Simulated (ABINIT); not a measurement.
## Geometry relaxation of Pd (part 3 of 3)

Continued. System: Pd (P6₃/mmc, 2 atoms in the cell). Method: Kohn-Sham DFT of a periodic cell, PBEsol, JTH PAW PBE v2.0, no spin polarisation (ABINIT 10.8.3); cutoff 598.65 eV, 11×11×6 k-mesh, fermi-dirac of 0.05 eV. The structure derives from a Materials Project entry.

Geometry of the input (Å; fractional positions):
```
2.7837  0.0000  0.0000
-1.3918  2.4107  0.0000
0.0000  0.0000  4.6289
Pd 0.3333  0.6667  0.2500
Pd 0.6667  0.3333  0.7500
```

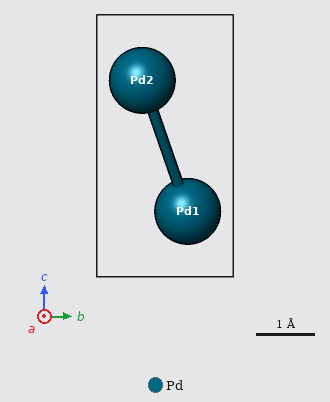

The geometry at step 4 of the log (ball-and-stick view of the cell of the calculation, along the a axis; atoms are numbered from 1 in the order of the input).

**Output, continued**
```
--- !ResultsGS
iteration_state: {dtset: 1, itime: 6, icycle: 1, }
comment   : Summary of ground state results
lattice_vectors:
- [  5.1490081,   0.0000000,   0.0000000, ]
- [ -2.5745041,   4.4591719,   0.0000000, ]
- [  0.0000000,   0.0000000,   8.5834773, ]
lattice_lengths: [   5.14901,    5.14901,    8.58348, ]
lattice_angles: [ 90.000,  90.000, 120.000, ] # degrees, (23, 13, 12)
lattice_volume:   1.9707932E+02
convergence: {deltae: -4.150E-12, res2:  5.630E-10, residm:  8.808E-06, diffor: null, }
etotal    :  -2.57589273E+02
entropy   :   0.00000000E+00
fermie    :   4.32866579E-01
cartesian_stress_tensor: # hartree/bohr^3
- [ -9.22299610E-07,   0.00000000E+00,   0.00000000E+00, ]
- [  0.00000000E+00,  -9.22302643E-07,   0.00000000E+00, ]
- [  0.00000000E+00,   0.00000000E+00,  -3.29118108E-06, ]
pressure_GPa:   5.0367E-02
xred      :
- [  3.3333E-01,   6.6667E-01,   2.5000E-01, Pd]
- [  6.6667E-01,   3.3333E-01,   7.5000E-01, Pd]
cartesian_forces: # hartree/bohr
- [ -2.61472224E-29,   1.66057165E-28,  -0.00000000E+00, ]
- [  2.61472224E-29,  -1.66057165E-28,  -0.00000000E+00, ]
force_length_stats: {min:   1.68103121E-28, max:   1.68103121E-28, mean:   1.68103121E-28, }
...

 Integrated electronic density in atomic spheres:
 ------------------------------------------------
 Atom  Sphere_radius  Integrated_density
    1        2.51165         16.94787442
    2        2.51165         16.94787442

---OUTPUT-----------------------------------------------------------------------

 Cartesian coordinates (xcart) [bohr]
 -7.96715102335457E-19  2.97278123987054E+00  2.14586932487621E+00
  2.57450407357543E+00  1.48639061993527E+00  6.43760797462862E+00
 Reduced coordinates (xred)
  3.33333333333333E-01  6.66666666666666E-01  2.50000000000000E-01
  6.66666666666666E-01  3.33333333333333E-01  7.50000000000000E-01
 Cartesian forces (fcart) [Ha/bohr]; max,rms= 1.66057E-28 9.70544E-29 (free atoms)
 -2.61472223989812E-29  1.66057164793757E-28 -0.00000000000000E+00
  2.61472223989812E-29 -1.66057164793757E-28 -0.00000000000000E+00
 Gradient of E wrt nuclear positions in reduced coordinates (gred)
  1.34632261157719E-28 -8.07793566946316E-28 -0.00000000000000E+00
 -1.34632261157719E-28  8.07793566946316E-28 -0.00000000000000E+00
 Scale of Primitive Cell (acell) [bohr]
  5.14900814715085E+00  5.14900814722025E+00  8.58347729950483E+00
 Real space primitive translations (rprimd) [bohr]
  5.14900814715085E+00  0.00000000000000E+00  0.00000000000000E+00
 -2.57450407357543E+00  4.45917185980581E+00  0.00000000000000E+00
  0.00000000000000E+00  0.00000000000000E+00  8.58347729950483E+00
 Unitary Cell Volume (ucvol) [Bohr^3]=  1.97079318864553E+02
 Angles (23,13,12)= [degrees]
  9.00000000000000E+01  9.00000000000000E+01  1.19999999999554E+02
 Lengths [Bohr]
  5.14900814715085E+00  5.14900814722025E+00  8.58347729950483E+00
 Stress tensor in cartesian coordinates (strten) [Ha/bohr^3]
 -9.22299609615318E-07  0.00000000000000E+00  0.00000000000000E+00
  0.00000000000000E+00 -9.22302643174833E-07  0.00000000000000E+00
  0.00000000000000E+00  0.00000000000000E+00 -3.29118108109705E-06
 Total energy (etotal) [Ha]= -2.57589273410061E+02

 Difference of energy with previous step (new-old):
           Absolute (Ha)=-5.84649E-07
           Relative     =-2.26970E-09

--- Iteration: ( 7/60) Internal Cycle: (1/1)
--------------------------------------------------------------------------------

---SELF-CONSISTENT-FIELD CONVERGENCE--------------------------------------------

--- !BeginCycle
iteration_state: {dtset: 1, itime: 7, icycle: 1, }
solver: {iscf: 17, nstep: 100, nline: 4, wfoptalg: 10, }
tolerances: {tolvrs: 1.00E-09, }
...

     iter   Etot(hartree)      deltaE(h)  residm     nres2
 ETOT  1  -257.58927430983    -2.576E+02 3.414E-03 9.259E-04
 ETOT  2  -257.58927367633     6.335E-07 2.949E-06 7.007E-05
 ETOT  3  -257.58927351488     1.615E-07 1.499E-05 1.136E-05
 ETOT  4  -257.58927350402     1.086E-08 2.506E-06 8.686E-07
 ETOT  5  -257.58927350484    -8.265E-10 1.283E-05 8.979E-08
 ETOT  6  -257.58927350575    -9.101E-10 1.975E-06 1.267E-08
 ETOT  7  -257.58927350591    -1.612E-10 1.016E-05 1.568E-09
 ETOT  8  -257.58927350594    -2.603E-11 1.600E-06 9.518E-10

 At SCF step    8       nres2   =  9.52E-10 < tolvrs=  1.00E-09 =>converged.

 Cartesian components of stress tensor (hartree/bohr^3)
  sigma(1 1)= -6.53760059E-07  sigma(3 2)=  0.00000000E+00
  sigma(2 2)= -6.53763092E-07  sigma(3 1)=  0.00000000E+00
  sigma(3 3)= -9.90951623E-07  sigma(2 1)=  0.00000000E+00

--- !ResultsGS
iteration_state: {dtset: 1, itime: 7, icycle: 1, }
comment   : Summary of ground state results
lattice_vectors:
- [  5.1486124,   0.0000000,   0.0000000, ]
- [ -2.5743062,   4.4588292,   0.0000000, ]
- [  0.0000000,   0.0000000,   8.5859206, ]
lattice_lengths: [   5.14861,    5.14861,    8.58592, ]
lattice_angles: [ 90.000,  90.000, 120.000, ] # degrees, (23, 13, 12)
lattice_volume:   1.9710512E+02
convergence: {deltae: -2.603E-11, res2:  9.518E-10, residm:  1.600E-06, diffor: null, }
etotal    :  -2.57589274E+02
entropy   :   0.00000000E+00
fermie    :   4.32777807E-01
cartesian_stress_tensor: # hartree/bohr^3
- [ -6.53760059E-07,   0.00000000E+00,   0.00000000E+00, ]
- [  0.00000000E+00,  -6.53763092E-07,   0.00000000E+00, ]
- [  0.00000000E+00,   0.00000000E+00,  -9.90951623E-07, ]
pressure_GPa:   2.2541E-02
xred      :
- [  3.3333E-01,   6.6667E-01,   2.5000E-01, Pd]
- [  6.6667E-01,   3.3333E-01,   7.5000E-01, Pd]
cartesian_forces: # hartree/bohr
- [ -2.61492320E-29,   4.52917984E-29,  -0.00000000E+00, ]
- [  2.61492320E-29,  -4.52917984E-29,  -0.00000000E+00, ]
force_length_stats: {min:   5.22984640E-29, max:   5.22984640E-29, mean:   5.22984640E-29, }
...

 Integrated electronic density in atomic spheres:
 ------------------------------------------------
 Atom  Sphere_radius  Integrated_density
    1        2.51165         16.94800094
    2        2.51165         16.94800094

---OUTPUT-----------------------------------------------------------------------

 Cartesian coordinates (xcart) [bohr]
 -5.18849538718524E-16  2.97255277748242E+00  2.14648015321519E+00
  2.57430621934351E+00  1.48627638874121E+00  6.43944045964556E+00
 Reduced coordinates (xred)
  3.33333333333333E-01  6.66666666666666E-01  2.50000000000000E-01
  6.66666666666666E-01  3.33333333333333E-01  7.50000000000000E-01
 Cartesian forces (fcart) [Ha/bohr]; max,rms= 4.52918E-29 3.01945E-29 (free atoms)
 -2.61492320039635E-29  4.52917984089571E-29 -0.00000000000000E+00
  2.61492320039635E-29 -4.52917984089571E-29 -0.00000000000000E+00
 Gradient of E wrt nuclear positions in reduced coordinates (gred)
  1.34632261157719E-28 -2.69264522315439E-28 -0.00000000000000E+00
 -1.34632261157719E-28  2.69264522315439E-28 -0.00000000000000E+00
 Scale of Primitive Cell (acell) [bohr]
  5.14861243868703E+00  5.14861243875641E+00  8.58592061286075E+00
 Real space primitive translations (rprimd) [bohr]
  5.14861243868703E+00  0.00000000000000E+00  0.00000000000000E+00
 -2.57430621934351E+00  4.45882916622364E+00  0.00000000000000E+00
  0.00000000000000E+00  0.00000000000000E+00  8.58592061286075E+00
 Unitary Cell Volume (ucvol) [Bohr^3]=  1.97105119002262E+02
 Angles (23,13,12)= [degrees]
  9.00000000000000E+01  9.00000000000000E+01  1.19999999999554E+02
 Lengths [Bohr]
  5.14861243868703E+00  5.14861243875641E+00  8.58592061286075E+00
 Stress tensor in cartesian coordinates (strten) [Ha/bohr^3]
 -6.53760059074471E-07  0.00000000000000E+00  0.00000000000000E+00
  0.00000000000000E+00 -6.53763091884585E-07  0.00000000000000E+00
  0.00000000000000E+00  0.00000000000000E+00 -9.90951623119907E-07
 Total energy (etotal) [Ha]= -2.57589273505940E+02

 Difference of energy with previous step (new-old):
           Absolute (Ha)=-9.58790E-08
           Relative     =-3.72217E-10

--- Iteration: ( 8/60) Internal Cycle: (1/1)
--------------------------------------------------------------------------------

---SELF-CONSISTENT-FIELD CONVERGENCE--------------------------------------------

--- !BeginCycle
iteration_state: {dtset: 1, itime: 8, icycle: 1, }
solver: {iscf: 17, nstep: 100, nline: 4, wfoptalg: 10, }
tolerances: {tolvrs: 1.00E-09, }
...

     iter   Etot(hartree)      deltaE(h)  residm     nres2
 ETOT  1  -257.58927354783    -2.576E+02 4.087E-05 8.150E-05
 ETOT  2  -257.58927355366    -5.826E-09 1.970E-06 1.664E-05
 ETOT  3  -257.58927351423     3.943E-08 5.746E-06 2.009E-06
 ETOT  4  -257.58927351444    -2.144E-10 1.023E-06 5.851E-08
 ETOT  5  -257.58927351511    -6.716E-10 4.329E-06 3.480E-08
 ETOT  6  -257.58927351511     4.547E-12 8.098E-07 4.706E-09
 ETOT  7  -257.58927351511     1.876E-12 3.626E-06 1.567E-10

 At SCF step    7       nres2   =  1.57E-10 < tolvrs=  1.00E-09 =>converged.

 Cartesian components of stress tensor (hartree/bohr^3)
  sigma(1 1)= -1.41001248E-07  sigma(3 2)=  0.00000000E+00
  sigma(2 2)= -1.41004280E-07  sigma(3 1)=  0.00000000E+00
  sigma(3 3)= -6.00680295E-08  sigma(2 1)=  0.00000000E+00

--- !ResultsGS
iteration_state: {dtset: 1, itime: 8, icycle: 1, }
comment   : Summary of ground state results
lattice_vectors:
- [  5.1486599,   0.0000000,   0.0000000, ]
- [ -2.5743300,   4.4588703,   0.0000000, ]
- [  0.0000000,   0.0000000,   8.5865809, ]
lattice_lengths: [   5.14866,    5.14866,    8.58658, ]
lattice_angles: [ 90.000,  90.000, 120.000, ] # degrees, (23, 13, 12)
lattice_volume:   1.9712391E+02
convergence: {deltae:  1.876E-12, res2:  1.567E-10, residm:  3.626E-06, diffor: null, }
etotal    :  -2.57589274E+02
entropy   :   0.00000000E+00
fermie    :   4.32712035E-01
cartesian_stress_tensor: # hartree/bohr^3
- [ -1.41001248E-07,   0.00000000E+00,   0.00000000E+00, ]
- [  0.00000000E+00,  -1.41004280E-07,   0.00000000E+00, ]
- [  0.00000000E+00,   0.00000000E+00,  -6.00680295E-08, ]
pressure_GPa:   3.3547E-03
xred      :
- [  3.3333E-01,   6.6667E-01,   2.5000E-01, Pd]
- [  6.6667E-01,   3.3333E-01,   7.5000E-01, Pd]
cartesian_forces: # hartree/bohr
- [ -5.22979816E-29,   3.01942538E-29,  -0.00000000E+00, ]
- [  5.22979816E-29,  -3.01942538E-29,  -0.00000000E+00, ]
force_length_stats: {min:   6.03885076E-29, max:   6.03885076E-29, mean:   6.03885076E-29, }
...

 Integrated electronic density in atomic spheres:
 ------------------------------------------------
 Atom  Sphere_radius  Integrated_density
    1        2.51165         16.94808399
    2        2.51165         16.94808399

---OUTPUT-----------------------------------------------------------------------

 Cartesian coordinates (xcart) [bohr]
 -6.66885426276325E-16  2.97258019473434E+00  2.14664521589224E+00
  2.57432996338017E+00  1.48629009736717E+00  6.43993564767672E+00
 Reduced coordinates (xred)
  3.33333333333333E-01  6.66666666666666E-01  2.50000000000000E-01
  6.66666666666666E-01  3.33333333333333E-01  7.50000000000000E-01
 Cartesian forces (fcart) [Ha/bohr]; max,rms= 5.22980E-29 3.48653E-29 (free atoms)
 -5.22979816390526E-29  3.01942537768386E-29 -0.00000000000000E+00
  5.22979816390526E-29 -3.01942537768386E-29 -0.00000000000000E+00
 Gradient of E wrt nuclear positions in reduced coordinates (gred)
  2.69264522315439E-28 -2.69264522315439E-28 -0.00000000000000E+00
 -2.69264522315439E-28  2.69264522315439E-28 -0.00000000000000E+00
 Scale of Primitive Cell (acell) [bohr]
  5.14865992676035E+00  5.14865992682974E+00  8.58658086356895E+00
 Real space primitive translations (rprimd) [bohr]
  5.14865992676035E+00  0.00000000000000E+00  0.00000000000000E+00
 -2.57432996338018E+00  4.45887029210151E+00  0.00000000000000E+00
  0.00000000000000E+00  0.00000000000000E+00  8.58658086356895E+00
 Unitary Cell Volume (ucvol) [Bohr^3]=  1.97123912517450E+02
 Angles (23,13,12)= [degrees]
  9.00000000000000E+01  9.00000000000000E+01  1.19999999999554E+02
 Lengths [Bohr]
  5.14865992676035E+00  5.14865992682974E+00  8.58658086356895E+00
 Stress tensor in cartesian coordinates (strten) [Ha/bohr^3]
 -1.41001248010753E-07  0.00000000000000E+00  0.00000000000000E+00
  0.00000000000000E+00 -1.41004280251877E-07  0.00000000000000E+00
  0.00000000000000E+00  0.00000000000000E+00 -6.00680294671196E-08
 Total energy (etotal) [Ha]= -2.57589273515107E+02

 Difference of energy with previous step (new-old):
           Absolute (Ha)=-9.16611E-09
           Relative     =-3.55842E-11

 At Broyd/MD step   8, gradients are converged :
  max grad (force/stress) = 1.4100E-05 < tolmxf= 5.0000E-05 ha/bohr (free atoms)

================================================================================

 ----iterations are completed or convergence reached----

 Mean square residual over all n,k,spin=   33.102E-10; max=  36.258E-07
 reduced coordinates (array xred) for    2 atoms
       0.333333333333      0.666666666667      0.250000000000
       0.666666666667      0.333333333333      0.750000000000
 rms dE/dt=  2.6926E-28; max dE/dt=  5.3853E-28; dE/dt below (all hartree)
    1       0.000000000000     -0.000000000000      0.000000000000
    2       0.000000000000      0.000000000000      0.000000000000

 cartesian coordinates (angstrom) at end:
    1     -0.00000000000000     1.57302169556786     1.13595572737348
    2      1.36227674904136     0.78651084778393     3.40786718212043

 cartesian forces (hartree/bohr) at end:
    1     -0.00000000000000     0.00000000000000    -0.00000000000000
    2      0.00000000000000    -0.00000000000000    -0.00000000000000
 frms,max,avg= 3.4865321E-29 5.2297982E-29   0.000E+00  0.000E+00  0.000E+00 h/b

 cartesian forces (eV/Angstrom) at end:
    1     -0.00000000000000     0.00000000000000    -0.00000000000000
    2      0.00000000000000    -0.00000000000000    -0.00000000000000
 frms,max,avg= 1.7928469E-27 2.6892703E-27   0.000E+00  0.000E+00  0.000E+00 e/A
 length scales=  5.148659926760  5.148659926830  8.586580863569 bohr
              =  2.724553498083  2.724553498119  4.543822909494 angstroms
 Fermi (or HOMO) energy (hartree) =   0.43271   Average Vxc (hartree)=  -0.46921
 Eigenvalues (hartree) for nkpt=  64  k points:
 kpt#   1, nband= 22, wtk=  0.00138, kpt=  0.0000  0.0000  0.0000 (reduced coord)
  -2.65895   -2.65704   -1.40488   -1.39416   -1.39416   -1.39217   -1.39217   -1.39001
   0.16147    0.23167    0.32081    0.32886    0.32886    0.34222    0.34222    0.36959
   0.36959    0.42348    0.42348    0.45993    0.68860    1.05874
      occupation numbers for kpt#   1
   2.00000    2.00000    2.00000    2.00000    2.00000    2.00000    2.00000    2.00000
   2.00000    2.00000    2.00000    2.00000    2.00000    2.00000    2.00000    2.00000
   2.00000    1.98696    1.98696    0.00000    0.00000    0.00000
 prteigrs : prtvol=0 or 1, do not print more k-points.

 Fermi (or HOMO) energy (eV) =  11.77469   Average Vxc (eV)= -12.76783
 Eigenvalues (   eV  ) for nkpt=  64  k points:
 kpt#   1, nband= 22, wtk=  0.00138, kpt=  0.0000  0.0000  0.0000 (reduced coord)
 -72.35369  -72.30170  -38.22874  -37.93700  -37.93700  -37.88276  -37.88276  -37.82406
   4.39372    6.30403    8.72974    8.94870    8.94870    9.31237    9.31237   10.05696
  10.05696   11.52338   11.52338   12.51546   18.73789   28.80990
 prteigrs : prtvol=0 or 1, do not print more k-points.

--- !EnergyTerms
iteration_state     : {dtset: 1, itime: 8, icycle: 1, }
comment             : Components of total free energy in Hartree
kinetic             :  2.64184186387719E+01
hartree             :  2.84501675592772E+01
xc                  : -8.51605870454804E+00
Ewald energy        : -2.02569535660854E+02
psp_core            :  1.66322351041696E+01
local_psp           : -9.83612630576865E+01
PAW spherical_terms : -1.96415990385997E+01
internal            : -2.57587635159470E+02
'-kT*entropy'       : -1.63223438947077E-03
total_energy        : -2.57589267393859E+02
total_energy_eV     : -7.00936104787359E+03
...

--- !EnergyTermsDC
iteration_state     : {dtset: 1, itime: 8, icycle: 1, }
comment             : '"Double-counting" decomposition of free energy'
band_energy         : -2.07208653585405E+01
Ewald energy        : -2.02569535660854E+02
psp_core            :  1.66322351041696E+01
xc_dc               : -2.71130352761208E+01
PAW spherical_terms : -2.38164400893711E+01
internal            : -2.57587641280717E+02
'-kT*entropy'       : -1.63223438947077E-03
total_energy_dc     : -2.57589273515107E+02
total_energy_dc_eV  : -7.00936121444121E+03
...

--- !EnergyTermsWithPAWCore
iteration_state     : {dtset: 1, itime: 8, icycle: 1, }
comment             : 'Components of total free energy, including PAW core contributions'
Total energy        : -1.00872017659030E+04
Total energy DC     : -1.00872017720243E+04
Total energy (eV)   : -2.74486743393129E+05
Total energy DC (eV): -2.74486743559696E+05
...

 Cartesian components of stress tensor (hartree/bohr^3)
  sigma(1 1)= -1.41001248E-07  sigma(3 2)=  0.00000000E+00
  sigma(2 2)= -1.41004280E-07  sigma(3 1)=  0.00000000E+00
  sigma(3 3)= -6.00680295E-08  sigma(2 1)=  0.00000000E+00

-Cartesian components of stress tensor (GPa)         [Pressure=  3.3547E-03 GPa]
- sigma(1 1)= -4.14839994E-03  sigma(3 2)=  0.00000000E+00
- sigma(2 2)= -4.14848915E-03  sigma(3 1)=  0.00000000E+00
- sigma(3 3)= -1.76726244E-03  sigma(2 1)=  0.00000000E+00

== END DATASET(S) ==============================================================
================================================================================

 -outvars: echo values of variables after computation  --------
            acell      5.1486599268E+00  5.1486599268E+00  8.5865808636E+00 Bohr
           etotal     -2.5758927352E+02
            fcart     -5.2297981639E-29  3.0194253777E-29 -0.0000000000E+00
                       5.2297981639E-29 -3.0194253777E-29 -0.0000000000E+00
            rprim      1.0000000000E+00  0.0000000000E+00  0.0000000000E+00
                      -4.9999999999E-01  8.6602540379E-01  0.0000000000E+00
                       0.0000000000E+00  0.0000000000E+00  1.0000000000E+00
           strten     -1.4100124801E-07 -1.4100428025E-07 -6.0068029467E-08
                       0.0000000000E+00  0.0000000000E+00  0.0000000000E+00
           xangst     -3.5290056963E-16  1.5730216956E+00  1.1359557274E+00
                       1.3622767490E+00  7.8651084778E-01  3.4078671821E+00
             xred      3.3333333333E-01  6.6666666667E-01  2.5000000000E-01
                       6.6666666667E-01  3.3333333333E-01  7.5000000000E-01
 Calculation completed.
```

**Trajectory as extended XYZ (Å, eV, eV/Å), 8 frames, from step=0 to step=7**
```
2
Lattice="2.7837 0.0000 0.0000 -1.3918 2.4107 0.0000 0.0000 0.0000 4.6289" Properties=species:S:1:pos:R:3:forces:R:3 step=0 energy=-7009.29705
Pd    0.0000    1.6072    1.1572    0.0000   0.0000   0.0000
Pd    1.3918    0.8036    3.4717    0.0000   0.0000   0.0000
2
Lattice="2.7538 0.0000 0.0000 -1.3769 2.3848 0.0000 0.0000 0.0000 4.5808" Properties=species:S:1:pos:R:3:forces:R:3 step=1 energy=-7009.34597
Pd    0.0000    1.5899    1.1452    0.0000   0.0000   0.0000
Pd    1.3769    0.7949    3.4356    0.0000   0.0000   0.0000
2
Lattice="2.7232 0.0000 0.0000 -1.3616 2.3583 0.0000 0.0000 0.0000 4.5330" Properties=species:S:1:pos:R:3:forces:R:3 step=2 energy=-7009.36096
Pd    0.0000    1.5722    1.1332    0.0000   0.0000   0.0000
Pd    1.3616    0.7861    3.3997    0.0000   0.0000   0.0000
2
Lattice="2.7263 0.0000 0.0000 -1.3632 2.3611 0.0000 0.0000 0.0000 4.5393" Properties=species:S:1:pos:R:3:forces:R:3 step=3 energy=-7009.36119
Pd    0.0000    1.5741    1.1348    0.0000   0.0000   0.0000
Pd    1.3632    0.7870    3.4044    0.0000   0.0000   0.0000
2
Lattice="2.7259 0.0000 0.0000 -1.3629 2.3607 0.0000 0.0000 0.0000 4.5397" Properties=species:S:1:pos:R:3:forces:R:3 step=4 energy=-7009.36120
Pd    0.0000    1.5738    1.1349    0.0000   0.0000   0.0000
Pd    1.3629    0.7869    3.4048    0.0000   0.0000   0.0000
2
Lattice="2.7247 0.0000 0.0000 -1.3624 2.3597 0.0000 0.0000 0.0000 4.5422" Properties=species:S:1:pos:R:3:forces:R:3 step=5 energy=-7009.36121
Pd    0.0000    1.5731    1.1355    0.0000   0.0000   0.0000
Pd    1.3624    0.7866    3.4066    0.0000   0.0000   0.0000
2
Lattice="2.7245 0.0000 0.0000 -1.3623 2.3595 0.0000 0.0000 0.0000 4.5435" Properties=species:S:1:pos:R:3:forces:R:3 step=6 energy=-7009.36121
Pd    0.0000    1.5730    1.1359    0.0000   0.0000   0.0000
Pd    1.3623    0.7865    3.4076    0.0000   0.0000   0.0000
2
Lattice="2.7246 0.0000 0.0000 -1.3623 2.3595 0.0000 0.0000 0.0000 4.5438" Properties=species:S:1:pos:R:3:forces:R:3 step=7 energy=-7009.36121
Pd    0.0000    1.5730    1.1360    0.0000   0.0000   0.0000
Pd    1.3623    0.7865    3.4079    0.0000   0.0000   0.0000
```

**Results in brief**

```tsv
quantity	value
outcome	converged
space group (tolerance 0.01 Å)	P6₃/mmc (194)
electrons treated	36
free energy	−7009.3612 eV
Fermi energy	11.775 eV
gap on the k-point mesh	none (metallic)
pressure	0.00 GPa
final volume	29.21 Å³
largest force (length of the vector) at the end	under 0.001 eV/Å
final cell	a = 2.725 Å, b = 2.725 Å, c = 4.544 Å, α = 90.00°, β = 90.00°, γ = 120.00°
hardware	1 thread of Arm Neoverse V2, 24 GiB of memory available, shared host
wall time	6.2 min
peak memory	0.18 GiB
```
